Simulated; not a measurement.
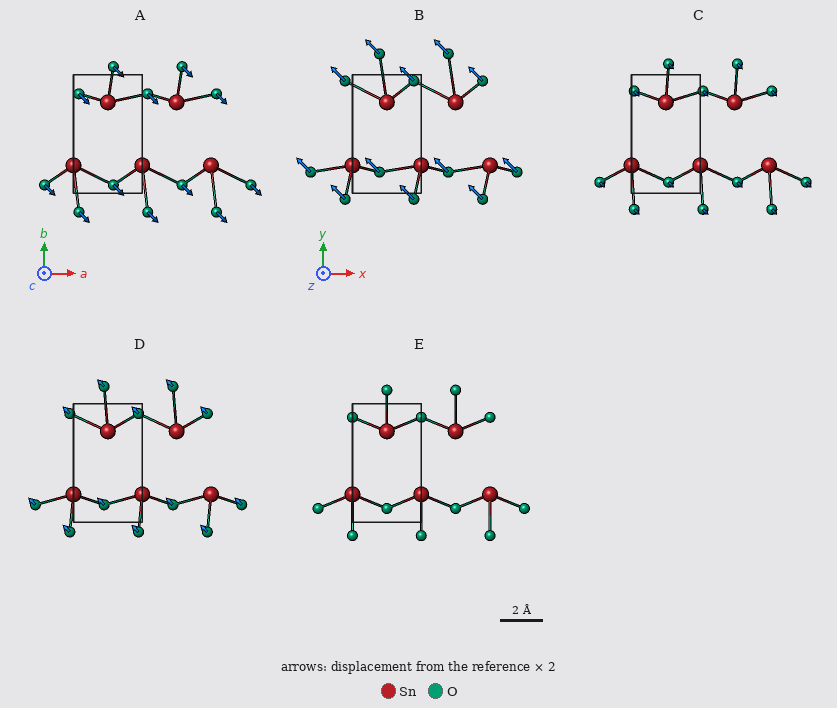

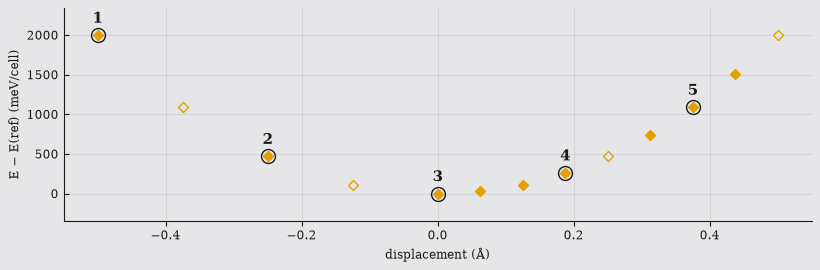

Energy scan for a crystal of SnO (Pmn2_1), in which the whole O sublattice is shifted rigidly, along Cartesian [1 -1 0], all else fixed. The frames are shuffled; the numbered points of the plot belong to them. Hollow markers are points alike by symmetry, not computed again. The picture is a ball-and-stick view of the cell of the calculation, repeated 2 × 1 × 1 with one cell outlined, seen along the c axis. Blue arrows: displacements from the reference.

Computed with DFT PBEsol, scalar-relativistic, plane waves, PAW. Set-up: plane-wave cutoff 420 eV; k-point mesh 8 × 6 × 8; occupations gaussian; smearing width 0.05 eV; no spin polarisation. Energies (free energies at the smearing named) are counted from the relaxed crystal.

Which frame belongs to which numbered point?

Point 1 is frame B (the displacement −0.50 Å, 1999 meV/cell); 2 is frame D (the displacement −0.25 Å, 471 meV/cell); 3 is frame E (the displacement 0.00 Å, 0 meV/cell); 4 is frame C (the displacement 0.1875 Å, 262 meV/cell); 5 is frame A (the displacement 0.375 Å, 1089 meV/cell). Of the computed points the lowest is at the displacement 0.00 Å, 0 meV/cell. At the ends of the scan the energy is 1999 meV/cell (−0.50 Å) and 1999 meV/cell (0.50 Å). A fit over the points gives a curvature at zero of about 15 eV/Å² per cell. The well is symmetric. At the highest point the shortest interatomic distance is 1.79 Å, against 2.13 Å in the reference. The distortion takes the space group from Pmn2_1 to P1.

Timing: 9 of the runs behind this (PBEsol single point; inputs of 4 atoms) took 11 to 27 s of wall time each (median 22 s), on one thread (processor not recorded). The program was a development build.
